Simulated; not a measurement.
Geometry relaxation, with input and output: MgO (part 3 of 3)

The same run, continued: MgO (slab, 28 atoms in the cell); DFT PBE, scalar-relativistic, plane waves, PAW, no spin polarisation; cutoff 420 eV, 2×8×1 k-mesh, Gaussian smearing of 0.05 eV. The structure derives from an entry of the Crystallography Open Database. The input holds or restrains some coordinates. It belongs to a series of runs on one base structure; here: stripe of 2 of 4 rows, two steps.

## Trajectory as extended XYZ, continued
```
28
Lattice="12.0313 0.0000 0.0000 0.0000 3.0078 0.0000 0.0000 0.0000 18.3806" Properties=species:S:1:pos:R:3:forces:R:3 step=2 energy=-34909.85794
Mg    0.0000    0.0000    1.5000   -0.0821   0.0000   0.5900
Mg    1.4962    1.5039    3.6347   -0.4236   0.0000   0.1619
O     0.0017    0.0000    3.6396    0.2263   0.0000  -0.3833
O     1.5039    1.5039    1.5000    0.1840   0.0000  -0.4162
Mg    3.0078    3.0078    1.5000   -0.1055   0.0000   0.3850
Mg    4.5175    1.5039    3.6272   -0.1704   0.0000  -0.4672
O     3.0175    3.0078    3.6415    0.3474   0.0000   0.2108
O     4.5117    1.5039    1.5000    0.0052   0.0000  -0.3280
Mg    6.0156    3.0078    1.5000    0.1052   0.0000   0.2566
Mg    7.5282    1.5039    3.6251    0.4824   0.0000  -0.2244
O     6.0150    3.0078    3.6103   -0.2147   0.0000   0.4113
O     7.5196    1.5039    1.5000   -0.1793   0.0000  -0.4513
Mg    9.0235    3.0078    1.5000    0.0887   0.0000   0.4849
Mg   10.5253    1.5039    3.6221    0.1047   0.0000   0.4012
O     9.0171    3.0078    3.6146   -0.3760   0.0000  -0.2414
O    10.5274    1.5039    1.5000   -0.0023   0.0000  -0.5518
Mg   -0.0597    0.0000    5.8089   -0.8085   0.0000   0.8337
O     1.4928    1.5039    5.7585    0.8811   0.0000  -0.0414
Mg    2.9859    3.0078    5.7689   -0.8162   0.0000  -0.4772
O     4.5466    1.5039    5.7981    0.3588   0.0000   0.9681
Mg    6.0828    3.0078    5.6941    0.6747   0.0000  -0.4337
O     7.5371    1.5039    5.7599   -0.6990   0.0000   0.1319
Mg    9.0402    3.0078    5.7453    0.7375   0.0000  -0.0170
O    10.4825    1.5039    5.7067   -0.3475   0.0000  -0.4275
Mg    1.4601    1.5039    7.8851   -1.6732   0.0000  -0.0060
O     0.0681    0.0000    7.9218    1.3273   0.0000  -0.2658
Mg    4.3500    1.5039    7.9153   -1.1211   0.0000  -0.3847
O     2.9593    3.0078    7.9140    1.4973   0.0000   0.2811
28
Lattice="12.0313 0.0000 0.0000 0.0000 3.0078 0.0000 0.0000 0.0000 18.3806" Properties=species:S:1:pos:R:3:forces:R:3 step=3 energy=-34910.55416
Mg    0.0000    0.0000    1.5000   -0.0434   0.0000   0.5425
Mg    1.4622    1.5039    3.6551   -0.0911   0.0000   0.2413
O     0.0156    0.0000    3.6313   -0.1948   0.0000  -0.1618
O     1.5039    1.5039    1.5000    0.1971   0.0000  -0.3643
Mg    3.0078    3.0078    1.5000   -0.1395   0.0000   0.4660
Mg    4.5011    1.5039    3.6196    0.0527   0.0000  -0.0700
O     3.0421    3.0078    3.6688    0.0971   0.0000  -0.1185
O     4.5117    1.5039    1.5000   -0.0037   0.0000  -0.3719
Mg    6.0156    3.0078    1.5000    0.0650   0.0000   0.3731
Mg    7.5660    1.5039    3.6041   -0.1145   0.0000  -0.0925
O     5.9992    3.0078    3.6309    0.0188   0.0000  -0.0755
O     7.5196    1.5039    1.5000   -0.1946   0.0000  -0.5184
Mg    9.0235    3.0078    1.5000    0.1220   0.0000   0.3074
Mg   10.5346    1.5039    3.6317    0.1778   0.0000  -0.2065
O     8.9876    3.0078    3.5779    0.1002   0.0000   0.1613
O    10.5274    1.5039    1.5000   -0.0102   0.0000  -0.4969
Mg   -0.1526    0.0000    5.9157    0.3918   0.0000   0.5670
O     1.5358    1.5039    5.7646    0.2295   0.0000  -0.3443
Mg    2.9319    3.0078    5.7459   -0.2424   0.0000   0.0071
O     4.5971    1.5039    5.9231    0.2233   0.0000   0.0306
Mg    6.1589    3.0078    5.6452   -0.4100   0.0000   0.2593
O     7.5017    1.5039    5.7725    0.4364   0.0000  -0.1061
Mg    9.0900    3.0078    5.7247   -0.5610   0.0000  -0.0451
O    10.4313    1.5039    5.6524    0.1620   0.0000   0.1842
Mg    1.3426    1.5039    7.8804   -0.1116   0.0000   0.2784
O     0.2385    0.0000    7.9181   -0.6266   0.0000  -0.4292
Mg    4.1631    1.5039    7.8786    0.1861   0.0000  -0.3979
O     3.0183    3.0078    7.9457    0.2818   0.0000   0.3826
28
Lattice="12.0313 0.0000 0.0000 0.0000 3.0078 0.0000 0.0000 0.0000 18.3806" Properties=species:S:1:pos:R:3:forces:R:3 step=4 energy=-34910.67036
Mg    0.0000    0.0000    1.5000   -0.0501   0.0000   0.5506
Mg    1.4499    1.5039    3.6756   -0.1118   0.0000  -0.0079
O    -0.0041    0.0000    3.6284    0.0931   0.0000  -0.1067
O     1.5039    1.5039    1.5000    0.2147   0.0000  -0.3233
Mg    3.0078    3.0078    1.5000   -0.2122   0.0000   0.4744
Mg    4.5128    1.5039    3.6070   -0.0878   0.0000  -0.0907
O     3.0531    3.0078    3.6627    0.0459   0.0000   0.1306
O     4.5117    1.5039    1.5000    0.0418   0.0000  -0.3896
Mg    6.0156    3.0078    1.5000    0.0889   0.0000   0.2930
Mg    7.5623    1.5039    3.6027    0.0947   0.0000  -0.1041
O     5.9998    3.0078    3.6237    0.0429   0.0000   0.1458
O     7.5196    1.5039    1.5000   -0.2203   0.0000  -0.5012
Mg    9.0235    3.0078    1.5000    0.1816   0.0000   0.3840
Mg   10.5432    1.5039    3.6351    0.0392   0.0000   0.1277
O     8.9917    3.0078    3.5935   -0.0424   0.0000  -0.0013
O    10.5274    1.5039    1.5000   -0.0476   0.0000  -0.5217
Mg   -0.1526    0.0000    5.9926   -0.2705   0.0000  -0.3403
O     1.5504    1.5039    5.7617    0.2170   0.0000   0.0894
Mg    2.9170    3.0078    5.7579   -0.1413   0.0000  -0.1317
O     4.6337    1.5039    5.9383    0.0673   0.0000   0.1147
Mg    6.1567    3.0078    5.6589   -0.1940   0.0000   0.0163
O     7.5315    1.5039    5.7754   -0.0999   0.0000  -0.0137
Mg    9.0581    3.0078    5.7410    0.0230   0.0000  -0.1391
O    10.4229    1.5039    5.6925    0.2156   0.0000  -0.0279
Mg    1.2837    1.5039    7.9374   -0.0637   0.0000   0.1782
O     0.1623    0.0000    7.8987    0.1644   0.0000   0.2739
Mg    4.1772    1.5039    7.8658    0.0415   0.0000  -0.2529
O     3.0592    3.0078    8.0163   -0.0319   0.0000   0.1725
28
Lattice="12.0313 0.0000 0.0000 0.0000 3.0078 0.0000 0.0000 0.0000 18.3806" Properties=species:S:1:pos:R:3:forces:R:3 step=5 energy=-34910.70400
Mg    0.0000    0.0000    1.5000   -0.0286   0.0000   0.5263
Mg    1.4435    1.5039    3.6851   -0.0125   0.0000  -0.0110
O     0.0014    0.0000    3.6212    0.0650   0.0000  -0.0395
O     1.5039    1.5039    1.5000    0.2376   0.0000  -0.3175
Mg    3.0078    3.0078    1.5000   -0.2536   0.0000   0.4907
Mg    4.5060    1.5039    3.6038   -0.0474   0.0000  -0.0333
O     3.0530    3.0078    3.6756    0.0181   0.0000   0.0334
O     4.5117    1.5039    1.5000    0.0321   0.0000  -0.3928
Mg    6.0156    3.0078    1.5000    0.0722   0.0000   0.3254
Mg    7.5633    1.5039    3.5953    0.0119   0.0000   0.0242
O     5.9960    3.0078    3.6301    0.0195   0.0000  -0.0053
O     7.5196    1.5039    1.5000   -0.2290   0.0000  -0.5155
Mg    9.0235    3.0078    1.5000    0.2199   0.0000   0.3853
Mg   10.5539    1.5039    3.6383   -0.0155   0.0000   0.0589
O     8.9930    3.0078    3.5919   -0.0064   0.0000  -0.0061
O    10.5274    1.5039    1.5000   -0.0509   0.0000  -0.5169
Mg   -0.1593    0.0000    6.0132   -0.0979   0.0000   0.0394
O     1.5655    1.5039    5.7828   -0.0107   0.0000   0.0272
Mg    2.9042    3.0078    5.7665   -0.0818   0.0000  -0.0693
O     4.6360    1.5039    5.9484    0.0205   0.0000   0.0281
Mg    6.1342    3.0078    5.6587    0.0035   0.0000  -0.0008
O     7.5197    1.5039    5.7658    0.0160   0.0000  -0.0094
Mg    9.0526    3.0078    5.7232   -0.0200   0.0000  -0.0554
O    10.4372    1.5039    5.6894    0.0739   0.0000  -0.0131
Mg    1.2733    1.5039    8.0018    0.0081   0.0000   0.1062
O     0.1611    0.0000    7.9505    0.0926   0.0000  -0.0793
Mg    4.1761    1.5039    7.8545   -0.0529   0.0000  -0.0133
O     3.0687    3.0078    8.0656    0.0155   0.0000   0.0319
28
Lattice="12.0313 0.0000 0.0000 0.0000 3.0078 0.0000 0.0000 0.0000 18.3806" Properties=species:S:1:pos:R:3:forces:R:3 step=6 energy=-34910.69898 accepted=F
Mg    0.0000    0.0000    1.5000   -0.0765   0.0000   0.5050
Mg    1.4298    1.5039    3.6848   -0.0239   0.0000   0.0088
O     0.0130    0.0000    3.5982   -0.0642   0.0000   0.0377
O     1.5039    1.5039    1.5000    0.3557   0.0000  -0.3324
Mg    3.0078    3.0078    1.5000   -0.3312   0.0000   0.4674
Mg    4.4988    1.5039    3.5956    0.0121   0.0000   0.0887
O     3.0563    3.0078    3.7000   -0.0203   0.0000  -0.0541
O     4.5117    1.5039    1.5000   -0.0013   0.0000  -0.3681
Mg    6.0156    3.0078    1.5000    0.1214   0.0000   0.3338
Mg    7.5627    1.5039    3.5971    0.0056   0.0000   0.0047
O     5.9926    3.0078    3.6340   -0.0022   0.0000  -0.0181
O     7.5196    1.5039    1.5000   -0.2784   0.0000  -0.5009
Mg    9.0235    3.0078    1.5000    0.2886   0.0000   0.3943
Mg   10.5628    1.5039    3.6532    0.0492   0.0000  -0.1036
O     8.9908    3.0078    3.5909    0.0416   0.0000   0.0497
O    10.5274    1.5039    1.5000   -0.0849   0.0000  -0.5181
Mg   -0.1569    0.0000    6.0964   -0.0882   0.0000  -0.1397
O     1.5299    1.5039    5.7964    0.1372   0.0000   0.0818
Mg    2.8548    3.0078    5.7756    0.0305   0.0000  -0.0493
O     4.6577    1.5039    5.9835   -0.1183   0.0000   0.0187
Mg    6.1298    3.0078    5.6642    0.0692   0.0000  -0.0123
O     7.5314    1.5039    5.7640   -0.0718   0.0000  -0.0093
Mg    9.0518    3.0078    5.7091   -0.0275   0.0000  -0.0198
O    10.4440    1.5039    5.6938    0.0970   0.0000   0.1655
Mg    1.2798    1.5039    8.1407   -0.0107   0.0000  -0.1729
O     0.1881    0.0000    8.0136    0.0039   0.0000   0.0960
Mg    4.1612    1.5039    7.8635    0.0448   0.0000  -0.0597
O     3.0750    3.0078    8.1228   -0.0580   0.0000   0.1059
28
Lattice="12.0313 0.0000 0.0000 0.0000 3.0078 0.0000 0.0000 0.0000 18.3806" Properties=species:S:1:pos:R:3:forces:R:3 step=7 energy=-34910.71210
Mg    0.0000    0.0000    1.5000   -0.0383   0.0000   0.5086
Mg    1.4356    1.5039    3.6866    0.0105   0.0000   0.0010
O     0.0079    0.0000    3.6110   -0.0096   0.0000   0.0017
O     1.5039    1.5039    1.5000    0.2801   0.0000  -0.3247
Mg    3.0078    3.0078    1.5000   -0.2921   0.0000   0.4812
Mg    4.4994    1.5039    3.6010   -0.0019   0.0000   0.0147
O     3.0523    3.0078    3.6852    0.0051   0.0000  -0.0112
O     4.5117    1.5039    1.5000    0.0156   0.0000  -0.3819
Mg    6.0156    3.0078    1.5000    0.0840   0.0000   0.3369
Mg    7.5645    1.5039    3.5969   -0.0144   0.0000   0.0004
O     5.9945    3.0078    3.6305    0.0046   0.0000   0.0060
O     7.5196    1.5039    1.5000   -0.2353   0.0000  -0.4996
Mg    9.0235    3.0078    1.5000    0.2543   0.0000   0.3911
Mg   10.5615    1.5039    3.6457   -0.0049   0.0000  -0.0021
O     8.9953    3.0078    3.5938    0.0042   0.0000   0.0075
O    10.5274    1.5039    1.5000   -0.0663   0.0000  -0.5090
Mg   -0.1640    0.0000    6.0504   -0.0224   0.0000   0.0255
O     1.5540    1.5039    5.7945    0.0172   0.0000  -0.0180
Mg    2.8776    3.0078    5.7678    0.0081   0.0000  -0.0197
O     4.6367    1.5039    5.9657    0.0257   0.0000  -0.0271
Mg    6.1305    3.0078    5.6598   -0.0035   0.0000   0.0047
O     7.5229    1.5039    5.7617   -0.0087   0.0000  -0.0056
Mg    9.0505    3.0078    5.7137    0.0150   0.0000  -0.0028
O    10.4474    1.5039    5.6977   -0.0326   0.0000  -0.0204
Mg    1.2768    1.5039    8.0604    0.0104   0.0000   0.0091
O     0.1776    0.0000    7.9740    0.0048   0.0000   0.0052
Mg    4.1622    1.5039    7.8578   -0.0186   0.0000   0.0239
O     3.0676    3.0078    8.1060    0.0093   0.0000   0.0048
28
Lattice="12.0313 0.0000 0.0000 0.0000 3.0078 0.0000 0.0000 0.0000 18.3806" Properties=species:S:1:pos:R:3:forces:R:3 step=8 energy=-34910.71244
Mg    0.0000    0.0000    1.5000   -0.0361   0.0000   0.5079
Mg    1.4332    1.5039    3.6877    0.0087   0.0000  -0.0049
O     0.0058    0.0000    3.6108   -0.0028   0.0000   0.0060
O     1.5039    1.5039    1.5000    0.2735   0.0000  -0.3227
Mg    3.0078    3.0078    1.5000   -0.2917   0.0000   0.4812
Mg    4.4994    1.5039    3.6015    0.0038   0.0000  -0.0120
O     3.0539    3.0078    3.6816   -0.0034   0.0000   0.0065
O     4.5117    1.5039    1.5000    0.0246   0.0000  -0.3835
Mg    6.0156    3.0078    1.5000    0.0758   0.0000   0.3289
Mg    7.5612    1.5039    3.5964    0.0090   0.0000  -0.0069
O     5.9954    3.0078    3.6301   -0.0019   0.0000   0.0080
O     7.5196    1.5039    1.5000   -0.2342   0.0000  -0.4978
Mg    9.0235    3.0078    1.5000    0.2543   0.0000   0.3906
Mg   10.5598    1.5039    3.6451    0.0087   0.0000  -0.0006
O     8.9954    3.0078    3.5944   -0.0102   0.0000   0.0042
O    10.5274    1.5039    1.5000   -0.0736   0.0000  -0.5103
Mg   -0.1725    0.0000    6.0623    0.0301   0.0000  -0.0075
O     1.5615    1.5039    5.7938   -0.0186   0.0000   0.0003
Mg    2.8810    3.0078    5.7601   -0.0086   0.0000   0.0059
O     4.6395    1.5039    5.9614   -0.0016   0.0000   0.0087
Mg    6.1301    3.0078    5.6600    0.0026   0.0000  -0.0135
O     7.5209    1.5039    5.7601    0.0045   0.0000   0.0063
Mg    9.0478    3.0078    5.7111   -0.0060   0.0000  -0.0048
O    10.4433    1.5039    5.6988   -0.0066   0.0000   0.0085
Mg    1.2872    1.5039    8.0636   -0.0127   0.0000   0.0009
O     0.1856    0.0000    7.9795    0.0068   0.0000   0.0032
Mg    4.1642    1.5039    7.8561    0.0021   0.0000   0.0053
O     3.0742    3.0078    8.1133    0.0035   0.0000  -0.0081
28
Lattice="12.0313 0.0000 0.0000 0.0000 3.0078 0.0000 0.0000 0.0000 18.3806" Properties=species:S:1:pos:R:3:forces:R:3 step=9 energy=-34910.71246
Mg    0.0000    0.0000    1.5000   -0.0403   0.0000   0.5103
Mg    1.4374    1.5039    3.6865   -0.0179   0.0000  -0.0008
O     0.0066    0.0000    3.6114    0.0123   0.0000  -0.0036
O     1.5039    1.5039    1.5000    0.2804   0.0000  -0.3231
Mg    3.0078    3.0078    1.5000   -0.2889   0.0000   0.4776
Mg    4.5005    1.5039    3.6013   -0.0014   0.0000   0.0040
O     3.0530    3.0078    3.6834    0.0042   0.0000   0.0011
O     4.5117    1.5039    1.5000    0.0185   0.0000  -0.3821
Mg    6.0156    3.0078    1.5000    0.0829   0.0000   0.3334
Mg    7.5640    1.5039    3.5961   -0.0064   0.0000   0.0074
O     5.9951    3.0078    3.6303   -0.0021   0.0000  -0.0019
O     7.5196    1.5039    1.5000   -0.2356   0.0000  -0.5017
Mg    9.0235    3.0078    1.5000    0.2577   0.0000   0.3964
Mg   10.5638    1.5039    3.6462   -0.0199   0.0000   0.0022
O     8.9947    3.0078    3.5947    0.0114   0.0000  -0.0034
O    10.5274    1.5039    1.5000   -0.0669   0.0000  -0.5091
Mg   -0.1653    0.0000    6.0594   -0.0216   0.0000  -0.0047
O     1.5559    1.5039    5.7932    0.0134   0.0000   0.0050
Mg    2.8785    3.0078    5.7651    0.0067   0.0000  -0.0108
O     4.6391    1.5039    5.9629   -0.0067   0.0000   0.0068
Mg    6.1303    3.0078    5.6589    0.0128   0.0000   0.0037
O     7.5216    1.5039    5.7619   -0.0025   0.0000  -0.0089
Mg    9.0504    3.0078    5.7112   -0.0140   0.0000   0.0071
O    10.4436    1.5039    5.6997    0.0206   0.0000  -0.0040
Mg    1.2843    1.5039    8.0670   -0.0021   0.0000  -0.0074
O     0.1850    0.0000    7.9798    0.0039   0.0000   0.0076
Mg    4.1657    1.5039    7.8582    0.0030   0.0000  -0.0162
O     3.0733    3.0078    8.1082   -0.0014   0.0000   0.0150
28
Lattice="12.0313 0.0000 0.0000 0.0000 3.0078 0.0000 0.0000 0.0000 18.3806" Properties=species:S:1:pos:R:3:forces:R:3 step=10 energy=-34910.71258
Mg    0.0000    0.0000    1.5000   -0.0397   0.0000   0.5117
Mg    1.4350    1.5039    3.6864   -0.0015   0.0000   0.0053
O     0.0068    0.0000    3.6113   -0.0036   0.0000  -0.0041
O     1.5039    1.5039    1.5000    0.2782   0.0000  -0.3247
Mg    3.0078    3.0078    1.5000   -0.2900   0.0000   0.4812
Mg    4.5003    1.5039    3.6013   -0.0042   0.0000   0.0014
O     3.0536    3.0078    3.6831    0.0002   0.0000  -0.0070
O     4.5117    1.5039    1.5000    0.0222   0.0000  -0.3835
Mg    6.0156    3.0078    1.5000    0.0788   0.0000   0.3317
Mg    7.5632    1.5039    3.5961   -0.0019   0.0000   0.0008
O     5.9950    3.0078    3.6303    0.0049   0.0000  -0.0031
O     7.5196    1.5039    1.5000   -0.2345   0.0000  -0.4991
Mg    9.0235    3.0078    1.5000    0.2581   0.0000   0.3923
Mg   10.5611    1.5039    3.6461    0.0060   0.0000   0.0023
O     8.9953    3.0078    3.5947   -0.0018   0.0000  -0.0006
O    10.5274    1.5039    1.5000   -0.0715   0.0000  -0.5093
Mg   -0.1672    0.0000    6.0601    0.0012   0.0000   0.0045
O     1.5580    1.5039    5.7936    0.0078   0.0000   0.0005
Mg    2.8798    3.0078    5.7622   -0.0017   0.0000   0.0040
O     4.6388    1.5039    5.9619    0.0042   0.0000   0.0043
Mg    6.1310    3.0078    5.6586   -0.0052   0.0000   0.0014
O     7.5217    1.5039    5.7605   -0.0004   0.0000   0.0024
Mg    9.0489    3.0078    5.7124    0.0065   0.0000  -0.0029
O    10.4445    1.5039    5.6995   -0.0054   0.0000   0.0000
Mg    1.2851    1.5039    8.0667    0.0084   0.0000   0.0034
O     0.1864    0.0000    7.9799   -0.0047   0.0000  -0.0021
Mg    4.1662    1.5039    7.8573   -0.0012   0.0000   0.0014
O     3.0769    3.0078    8.1154   -0.0090   0.0000  -0.0123
```

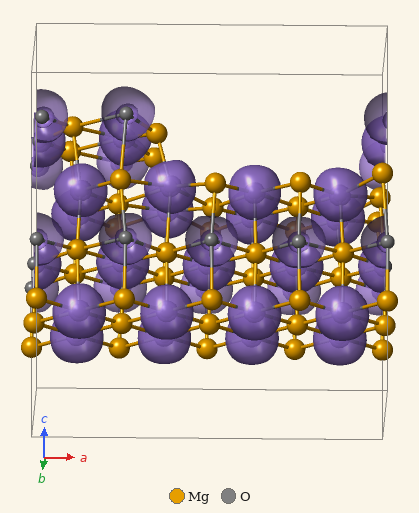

Fig. 1: Isosurface of the electron localisation function at 0.7 (purple), seen at an oblique angle. Only the valence region is drawn (cores and ρ < 0.01 e/Å³ removed). Sticks mark near contacts. Counts are for one cell; the picture repeats the cell along the surface.  Values along some short contacts: Mg–O (1.86 Å): the ELF is about 0.35 at the midpoint. Mg–O (1.95 Å): the ELF is about 0.35 at the midpoint. In a PAW calculation such maps are meaningful between the atoms, not at the nuclei.

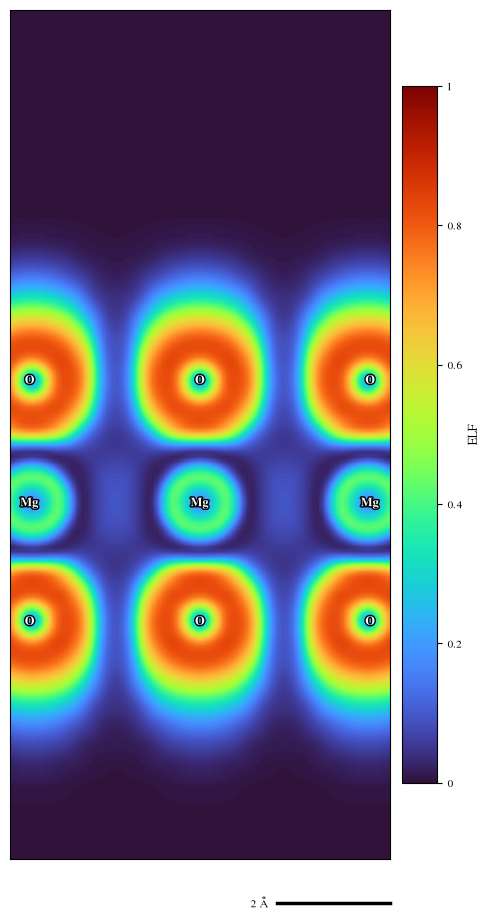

Fig. 2: ELF on the (100) plane of the calculation cell, a cut from vacuum to vacuum. Atoms in the plane: Mg and O. Mg–O (2.10 Å): the ELF is about 0.35 at the midpoint. Mg–O (2.16 Å): the ELF is about 0.35 at the midpoint.

## Results in brief

- outcome: converged under the restraints of the input
- electrons treated: 224
- free energy: −34910.7126 eV
- Fermi energy: 1.755 eV
- gap on the k-point mesh: 0.13 eV
- final volume: 665.16 Å³
- largest force (length of the vector) at the end, held atoms and coordinates included: 0.562 eV/Å
- wall time: 3.9 min (CPU time 14 min)
- peak memory: 2.2 GiB

## Notes

The program warns: the exchange-correlation potential is rough where the density is thin.

Hardware: 4 threads of Intel Xeon Platinum 8488C (Sapphire Rapids). The host was shared with other jobs. The program was a development build.
